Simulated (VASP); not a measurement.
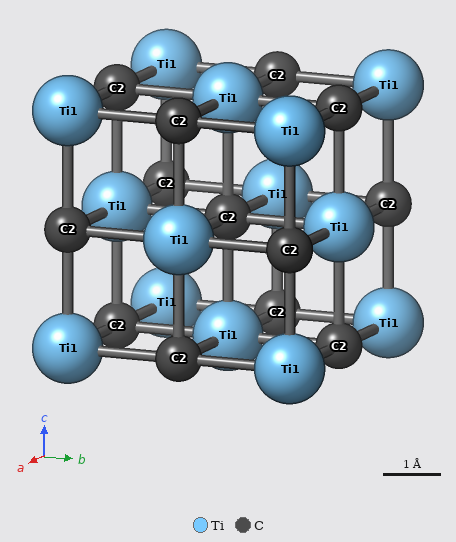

Figure 1. The structure (ball-and-stick view of the cell 4 times as large as that of the calculation, set on its symmetry axes, seen slightly off an axis; atoms are numbered from 1 in the order of the input). An atom can appear more than once, as a periodic image. Near neighbours in the periodic cell (some may lie outside the picture): Ti has 6 C at 2.16 Å; C has 6 Ti at 2.16 Å.

# Single-point calculation of TiC

TiC (Fm-3m, 2 atoms in the cell), computed with Kohn-Sham DFT of a periodic cell, PBE, VASP PAW PBE potentials, recommended, no spin polarisation (VASP 6.6.1).

The structure derives from an entry of the Crystallography Open Database.

OSZICAR
```
N       E                     dE             d eps       ncg     rms          rms(c)
DAV:   1     0.564265279868E+02    0.56427E+02   -0.47861E+03  1852   0.849E+02
DAV:   2    -0.206370079865E+02   -0.77064E+02   -0.73516E+02  1904   0.250E+02
DAV:   3    -0.234538178517E+02   -0.28168E+01   -0.27757E+01  2184   0.487E+01
DAV:   4    -0.235168612997E+02   -0.63043E-01   -0.62975E-01  1936   0.718E+00
DAV:   5    -0.235192243332E+02   -0.23630E-02   -0.23630E-02  2292   0.119E+00    0.186E+01
RMM:   6    -0.190589275271E+02    0.44603E+01   -0.19397E+01  2281   0.378E+01    0.515E+00
RMM:   7    -0.188814984965E+02    0.17743E+00   -0.13579E+00  2267   0.109E+01    0.436E+00
RMM:   8    -0.189345441863E+02   -0.53046E-01   -0.90021E-01  2360   0.631E+00    0.279E+00
RMM:   9    -0.189295132346E+02    0.50310E-02   -0.25661E-01  2429   0.327E+00    0.657E-01
RMM:  10    -0.189353771203E+02   -0.58639E-02   -0.93369E-02  2588   0.180E+00    0.142E+00
RMM:  11    -0.189426391783E+02   -0.72621E-02   -0.49545E-02  2344   0.156E+00    0.463E-01
RMM:  12    -0.189439908761E+02   -0.13517E-02   -0.15419E-02  2673   0.693E-01    0.332E-01
RMM:  13    -0.189441393632E+02   -0.14849E-03   -0.47794E-03  2960   0.343E-01    0.367E-01
RMM:  14    -0.189444103960E+02   -0.27103E-03   -0.16843E-03  2825   0.211E-01    0.293E-01
RMM:  15    -0.189448935033E+02   -0.48311E-03   -0.85913E-04  2762   0.172E-01    0.154E-01
RMM:  16    -0.189449610463E+02   -0.67543E-04   -0.43772E-04  2844   0.120E-01    0.114E-01
RMM:  17    -0.189449720316E+02   -0.10985E-04   -0.25289E-04  2994   0.748E-02    0.123E-01
RMM:  18    -0.189450282621E+02   -0.56230E-04   -0.13626E-04  2871   0.556E-02    0.997E-02
RMM:  19    -0.189450984624E+02   -0.70200E-04   -0.93956E-05  2782   0.512E-02    0.724E-02
RMM:  20    -0.189451394387E+02   -0.40976E-04   -0.62113E-05  2824   0.433E-02    0.502E-02
RMM:  21    -0.189451883964E+02   -0.48958E-04   -0.53817E-05  2842   0.466E-02    0.207E-02
RMM:  22    -0.189452075026E+02   -0.19106E-04   -0.31149E-05  2832   0.300E-02    0.644E-03
RMM:  23    -0.189452123837E+02   -0.48811E-05   -0.20209E-05  2738   0.199E-02    0.367E-03
RMM:  24    -0.189452151577E+02   -0.27739E-05   -0.14113E-05  2298   0.144E-02    0.208E-03
RMM:  25    -0.189452178905E+02   -0.27328E-05   -0.11145E-05  2080   0.112E-02    0.527E-04
RMM:  26    -0.189452183861E+02   -0.49564E-06   -0.73374E-06  1866   0.895E-03    0.266E-04
RMM:  27    -0.189452190376E+02   -0.65146E-06   -0.71328E-06  1708   0.749E-03    0.164E-04
RMM:  28    -0.189452194436E+02   -0.40599E-06   -0.44501E-06  1600   0.646E-03    0.509E-05
RMM:  29    -0.189452198275E+02   -0.38392E-06   -0.50908E-06  1494   0.554E-03    0.434E-05
RMM:  30    -0.189452199484E+02   -0.12089E-06   -0.29921E-06  1402   0.504E-03    0.445E-05
RMM:  31    -0.189452200540E+02   -0.10566E-06   -0.40755E-06  1288   0.447E-03    0.191E-04
RMM:  32    -0.189452203148E+02   -0.26074E-06   -0.21483E-06  1246   0.411E-03    0.759E-05
RMM:  33    -0.189452206669E+02   -0.35217E-06   -0.35099E-06  1215   0.386E-03    0.288E-05
RMM:  34    -0.189452206982E+02   -0.31266E-07   -0.16729E-06  1139   0.354E-03    0.388E-05
RMM:  35    -0.189452209872E+02   -0.28897E-06   -0.31497E-06  1138   0.334E-03    0.340E-05
RMM:  36    -0.189452210422E+02   -0.54978E-07   -0.13769E-06  1125   0.321E-03    0.287E-05
RMM:  37    -0.189452212563E+02   -0.21413E-06   -0.29194E-06  1051   0.301E-03    0.373E-05
RMM:  38    -0.189452212756E+02   -0.19337E-07   -0.11735E-06  1109   0.294E-03    0.680E-05
RMM:  39    -0.189452214851E+02   -0.20946E-06   -0.27231E-06  1014   0.281E-03    0.537E-05
RMM:  40    -0.189452215301E+02   -0.45048E-07   -0.10325E-06  1064   0.287E-03    0.621E-05
RMM:  41    -0.189452217330E+02   -0.20286E-06   -0.25957E-06  1020   0.273E-03    0.802E-05
RMM:  42    -0.189452217605E+02   -0.27457E-07   -0.85541E-07  1029   0.264E-03
   1 F= -.18945222E+02 E0= -.18944419E+02  d E =-.160463E-02
```

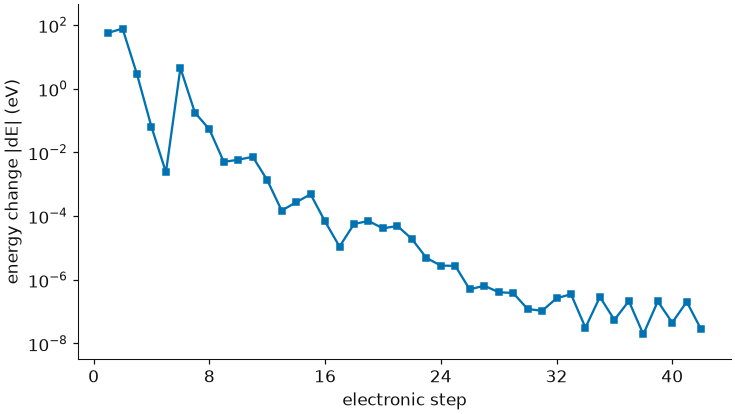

Figure 2. Convergence of the self-consistent field: energy change |dE| against the electronic step. It takes 42 electronic steps. The density is held fixed in the first few steps, and dE rises again when its update begins.

Parts of OUTCAR
```
EDIFF = 1E-7
   ENCUT = 200
   GGA = PE
   ISIF = 2
   ISMEAR = 0
   LASPH = True
   LREAL = False
   NELM = 60
   PREC = Accurate

 ion  position               nearest neighbor table
   1  0.000  0.000  0.000-   2 2.16   2 2.16   2 2.16   2 2.16   2 2.16   2 2.16
   2  0.500  0.500  0.500-   1 2.16   1 2.16   1 2.16   1 2.16   1 2.16   1 2.16

  LATTYP: Found a face centered cubic cell.
 ALAT       =     4.3186000000

  Lattice vectors:

 A1 = (   0.0000000000,   2.1593000000,   2.1593000000)
 A2 = (   2.1593000000,   0.0000000000,   2.1593000000)
 A3 = (   2.1593000000,   2.1593000000,   0.0000000000)

Analysis of symmetry for initial positions (statically):
=====================================================================
 Subroutine PRICEL returns:
 Original cell was already a primitive cell.

 Routine SETGRP: Setting up the symmetry group for a
 face centered cubic supercell.

 Subroutine GETGRP returns: Found 48 space group operations
 (whereof 48 operations were pure point group operations)
 out of a pool of 48 trial point group operations.

The static configuration has the point symmetry O_h .

Analysis of symmetry for dynamics (positions and initial velocities):
=====================================================================
 Subroutine PRICEL returns:
 Original cell was already a primitive cell.

 Routine SETGRP: Setting up the symmetry group for a
 face centered cubic supercell.

 Subroutine GETGRP returns: Found 48 space group operations
 (whereof 48 operations were pure point group operations)
 out of a pool of 48 trial point group operations.

The dynamic configuration has the point symmetry O_h .

 Subroutine INISYM returns: Found 48 space group operations
 (whereof 48 operations are pure point group operations),
 and found     1 'primitive' translations

----------------------------------------------------------------------------------------

                                     Primitive cell

  volume of cell :      20.1358

  direct lattice vectors                    reciprocal lattice vectors
     0.000000000  2.159300000  2.159300000    -0.231556523  0.231556523  0.231556523
     2.159300000  0.000000000  2.159300000     0.231556523 -0.231556523  0.231556523
     2.159300000  2.159300000  0.000000000     0.231556523  0.231556523 -0.231556523

  length of vectors
     3.053711345  3.053711345  3.053711345     0.401067663  0.401067663  0.401067663

  position of ions in fractional coordinates (direct lattice)
     0.000000000  0.000000000  0.000000000
     0.500000000  0.500000000  0.500000000

  ion indices of the primitive-cell ions
   primitive index   ion index
                 1           1
                 2           2

----------------------------------------------------------------------------------------

 KPOINTS: k-points

Automatic generation of k-mesh.
 Grid dimensions read from file:
 generate k-points for:   12   12   12

 Generating k-lattice:

  Cartesian coordinates                     Fractional coordinates (reciprocal lattice)
    -0.019296377  0.019296377  0.019296377     0.083333333  0.000000000  0.000000000
     0.019296377 -0.019296377  0.019296377     0.000000000  0.083333333  0.000000000
     0.019296377  0.019296377 -0.019296377     0.000000000  0.000000000  0.083333333

  Length of vectors
     0.033422305  0.033422305  0.033422305

  Shift w.r.t. Gamma in fractional coordinates (k-lattice)
     0.000000000  0.000000000  0.000000000

 Subroutine IBZKPT returns following result:
 ===========================================

 Found     72 irreducible k-points:

 Following reciprocal coordinates:
            Coordinates               Weight
  0.000000  0.000000  0.000000      1.000000
  0.083333  0.000000  0.000000      8.000000
  0.166667  0.000000  0.000000      8.000000
  0.250000  0.000000  0.000000      8.000000
  0.333333  0.000000  0.000000      8.000000
  0.416667  0.000000  0.000000      8.000000
  0.500000  0.000000  0.000000      4.000000
  0.083333  0.083333  0.000000      6.000000
  0.166667  0.083333  0.000000     24.000000
  0.250000  0.083333  0.000000     24.000000
  0.333333  0.083333  0.000000     24.000000
  0.416667  0.083333  0.000000     24.000000
  0.500000  0.083333  0.000000     24.000000
 -0.416667  0.083333  0.000000     24.000000
 -0.333333  0.083333  0.000000     24.000000
 -0.250000  0.083333  0.000000     24.000000
 -0.166667  0.083333  0.000000     24.000000
 -0.083333  0.083333  0.000000     12.000000
  0.166667  0.166667  0.000000      6.000000
  0.250000  0.166667  0.000000     24.000000
  0.333333  0.166667  0.000000     24.000000
  0.416667  0.166667  0.000000     24.000000
  0.500000  0.166667  0.000000     24.000000
 -0.416667  0.166667  0.000000     24.000000
 [... further k-points ...]
   k-points           NKPTS =     72   k-points in BZ     NKDIM =     72   number of bands    NBANDS=     12
   number of dos      NEDOS =    301   number of ions     NIONS =      2
   total plane-waves  NPLWV =   2744
   dimension x,y,z NGX =    14 NGY =   14 NGZ =   14
   dimension x,y,z NGXF=    28 NGYF=   28 NGZF=   28
   ions per type =               1   1
   NGX,Y,Z   is equivalent  to a cutoff of   7.62,  7.62,  7.62 a.u.
   NGXF,Y,Z  is equivalent  to a cutoff of  15.24, 15.24, 15.24 a.u.
 SYSTEM =  unknown system
   PREC   = accura    normal or accurate (medium, high low for compatibility)
   ISTART =      0    job   : 0-new  1-cont  2-samecut
   ICHARG =      2    charge: 1-file 2-atom 10-const
   ISPIN  =      1    spin polarized calculation?
   LNONCOLLINEAR =      F non collinear calculations
   LSORBIT =      F    spin-orbit coupling
   LASPH  =      T    aspherical Exc in radial PAW
   ENCUT  =  200.0 eV  14.70 Ry    3.83 a.u.   3.52  3.52  3.52*2*pi/ulx,y,z
   NELM   =     60;   NELMIN=  2; NELMDL= -5     # of ELM steps
   EDIFF  = 0.1E-06   stopping-criterion for ELM
   LREAL  =      F    real-space projection
   EDIFFG = 0.1E-05   stopping-criterion for IOM
   NSW    =      0    number of steps for IOM
   IBRION =     -1    ionic relax: 0-MD 1-quasi-New 2-CG
   NFREE  =      0    steps in history (QN), initial steepest desc. (CG)
   ISIF   =      2    stress and relaxation
   ISYM   =      2    0-nonsym 1-usesym 2-fastsym
   POTIM  = 0.5000    time-step for ionic-motion
   TEBEG  =    0.0;   TEEND  =   0.0 temperature during run
   PSTRESS=    0.0 pullay stress
   NELECT =      16.0000    total number of electrons
   NUPDOWN=      -1.0000    fix difference up-down
   EMIN   =  10.00;   EMAX   =-10.00  energy-range for DOS
   EFERMI =   0.00;   METHOD = LEGACY
   ISMEAR =     0;   SIGMA  =   0.10  broadening in eV -4-tet -1-fermi 0-gaus
   EFERMI_NEDOS =   21; number of points for ismear=-14 and -15
   IALGO  =     68    algorithm
   IMIX   =      4    mixing-type and parameters
     AMIX     =   0.40;   BMIX     =  1.00
     AMIX_MAG =   1.60;   BMIX_MAG =  1.00
  volume/ion in A,a.u.               =      10.07        67.94
  Fermi-wavevector in a.u.,A,eV,Ry     =   1.516323  2.865436 31.283015  2.299237
  Thomas-Fermi vector in A             =   2.625728
   LORBIT       =      0    0 simple, 1 ext, 2 COOP (PROOUT), +10 PAW based schemes
   GGA     = PE    functional components
   LHFCALC =     F    Hartree Fock is set to
   AEXX    =    0.0000 exact exchange contribution
   IVDW    =     0    specifies the selected vdW correction
   LEPSILON=     F    determine dielectric tensor
   LRPA    =     F    only Hartree local field effects (RPA)
 non-spin polarized calculation
 RMM-DIIS sequential band-by-band and
 Gauss-broadening in eV      SIGMA  =   0.10
  energy-cutoff  :      200.00
  volume of cell :       20.14
 maximum number of plane-waves:       138
   NGX =  7   NGY =  7   NGZ =  7

 number of electron      15.9999968 magnetization

 Free energy of the ion-electron system (eV)
  ---------------------------------------------------
  ext. energy  EPLUGINS =         0.00000000
  ---------------------------------------------------
  free energy    TOTEN  =       -18.94522176 eV

  energy without entropy =      -18.94361713  energy(sigma->0) =      -18.94441944

 E-fermi :   9.7753     XC(G=0): -12.7526     alpha+bet :-18.9283

 val. band max:        9.7216718261   @ k =   0.0833   0.0000   0.0000
 cond. band min:       9.7849911860   @ k =   0.5000   0.5000   0.0000
 fundamental gap:      0.0633193599
 Fermi energy:         9.7753015654

 k-point     1 :       0.0000    0.0000    0.0000
  band No.  band energies     occupation
      1     -47.0774      2.00000
      2     -23.0970      2.00000
      3     -23.0970      2.00000
      4     -23.0970      2.00000
      5      -3.0388      2.00000
      6      10.3268      0.00000
      7      10.3268      0.00000
      8      10.3268      0.00000
      9      11.3834      0.00000
     10      11.4391      0.00000
     11      11.4391      0.00000
     12      11.4391      0.00000

 k-point     2 :       0.0833    0.0000    0.0000
  band No.  band energies     occupation
      1     -47.0604      2.00000
      2     -23.1269      2.00000
      3     -23.0994      2.00000
      4     -23.0994      2.00000
      5      -2.8564      2.00000
      6       9.7217      1.55181
      7       9.9069      0.06281
      8       9.9069      0.06278
      9      10.6565      0.00000
     10      10.6565      0.00000
     11      11.7331      0.00000
     12      12.8658      0.00000

 k-point     3 :       0.1667    0.0000    0.0000
  band No.  band energies     occupation
      1     -47.0396      2.00000
      2     -23.2282      2.00000
      3     -23.1047      2.00000
      4     -23.1047      2.00000
      5      -2.3914      2.00000
      6       8.2982      2.00000
      7       8.8535      2.00000
      8       8.8535      2.00000
      9      10.9690      0.00000
     10      10.9690      0.00000
     11      12.1078      0.00000
     12      14.4138      0.00000

 k-point     4 :       0.2500    0.0000    0.0000
  band No.  band energies     occupation
      1     -47.0421      2.00000
      2     -23.3619      2.00000
      3     -23.1220      2.00000
      4     -23.1220      2.00000
      5      -1.7464      2.00000
      6       6.8366      2.00000
      7       7.9154      2.00000
      8       7.9154      2.00000
      9      11.4386      0.00000
     10      11.4386      0.00000
     11      12.4833      0.00000
     12      15.6757      0.00000

 k-point     5 :       0.3333    0.0000    0.0000
  band No.  band energies     occupation
      1     -47.0232      2.00000
      2     -23.4874      2.00000
      3     -23.1342      2.00000
      4     -23.1342      2.00000
      5      -0.9184      2.00000
      6       5.4425      2.00000
      7       7.2377      2.00000
      8       7.2377      2.00000
      9      11.9948      0.00000
     10      11.9948      0.00000
     11      12.9897      0.00000
     12      16.9028      0.00000

 [... the levels of 18 k-points are left out ...]

 k-point    24 :      -0.4167    0.1667    0.0000
  band No.  band energies     occupation
      1     -46.9656      2.00000
      2     -23.5454      2.00000
      3     -23.2369      2.00000
      4     -23.1657      2.00000
      5       0.0790      2.00000
      6       4.4638      2.00000
      7       6.6633      2.00000
      8       6.9356      2.00000
      9      12.4837      0.00000
     10      12.5855      0.00000
     11      13.9188      0.00000
     12      16.5831      0.00000

 [... further k-points ...]

------------------------ aborting loop because EDIFF is reached ----------------------------------------

  FORCE on cell =-STRESS in cart. coord.  units (eV):
  Direction    XX          YY          ZZ          XY          YZ          ZX
  --------------------------------------------------------------------------------------
  -------------------------------------------------------------------------------------
  Total       -6.7618468     -6.7618468     -6.7618468     -0.0000000      0.0000000      0.0000000
  in kB     -538.0305782   -538.0305782   -538.0305782     -0.0000000      0.0000000      0.0000000
  external PRESSURE =    -538.0305782 kB  Pullay stress =       0.0000000 kB

 VOLUME and BASIS-vectors are now :
 -----------------------------------------------------------------------------
  energy-cutoff  :      200.00
  volume of cell :       20.14
      direct lattice vectors                 reciprocal lattice vectors
     0.000000000  2.159300000  2.159300000    -0.231556523  0.231556523  0.231556523
     2.159300000  0.000000000  2.159300000     0.231556523 -0.231556523  0.231556523
     2.159300000  2.159300000  0.000000000     0.231556523  0.231556523 -0.231556523

 POSITION                                       TOTAL-FORCE (eV/Angst)
 -----------------------------------------------------------------------------------
      0.00000      0.00000      0.00000         0.000000     -0.000000      0.000000
      2.15930      2.15930      2.15930        -0.000000      0.000000     -0.000000
 -----------------------------------------------------------------------------------
    total drift:                               -0.000000      0.000000      0.000000

  FREE ENERGIE OF THE ION-ELECTRON SYSTEM (eV)
  ---------------------------------------------------
  free  energy   TOTEN  =       -18.9452217605 eV

  energy  without entropy=      -18.9436171282  energy(sigma->0) =      -18.94441944
```

CONTCAR
```
TiC
   1.00000000000000
     0.0000000000000000    2.1593000000000000    2.1593000000000000
     2.1593000000000000    0.0000000000000000    2.1593000000000000
     2.1593000000000000    2.1593000000000000    0.0000000000000000
  Ti              C
     1     1
Direct
     0.0000000000000000    0.0000000000000000    0.0000000000000000
     0.5000000000000000    0.5000000000000000    0.5000000000000000

  0.00000000E+00  0.00000000E+00  0.00000000E+00
  0.00000000E+00  0.00000000E+00  0.00000000E+00
```

The run was set up as follows.

INCAR
```
  ALGO = Fast
  EDIFF = 1E-7
  ENCUT = 200
  GGA = PE
  ISIF = 2
  ISMEAR = 0
  LASPH = True
  LCHARG = False
  LREAL = False
  LWAVE = False
  NELM = 60
  PREC = Accurate
  SIGMA = 0.1
```

KPOINTS
```
k-points
0
Gamma
  12 12 12
```

POSCAR
```
TiC
1.0
    0.0000000000      2.1593000000      2.1593000000
    2.1593000000      0.0000000000      2.1593000000
    2.1593000000      2.1593000000      0.0000000000
Ti C
1 1
Direct
    0.0000000000      0.0000000000      0.0000000000
    0.5000000000      0.5000000000      0.5000000000
```

Launched with:
```bash
cat potpaw_PBE.64/Ti_sv/POTCAR potpaw_PBE.64/C/POTCAR > POTCAR
mpirun -np 1 vasp_std > vasp.out
```

Summary

```json
{"quantity": "outcome", "value": "converged"}
{"quantity": "space group (tolerance 0.01 Å)", "value": "Fm-3m (225)"}
{"quantity": "electrons treated", "value": "16"}
{"quantity": "free energy", "value": "−18.9452 eV"}
{"quantity": "gap on the k-point mesh", "value": "none (metallic)"}
{"quantity": "pressure", "value": "−53.80 GPa"}
{"quantity": "largest force (length of the vector)", "value": "under 0.001 eV/Å"}
{"quantity": "hardware", "value": "1 thread of Intel Xeon (Granite Rapids), 96 GiB of memory available, shared host"}
{"quantity": "wall time", "value": "9 s"}
{"quantity": "peak memory", "value": "0.11 GiB"}
```

Notes

The cell is under a tension of 54 GPa at this level, so it is not at its volume of zero pressure.
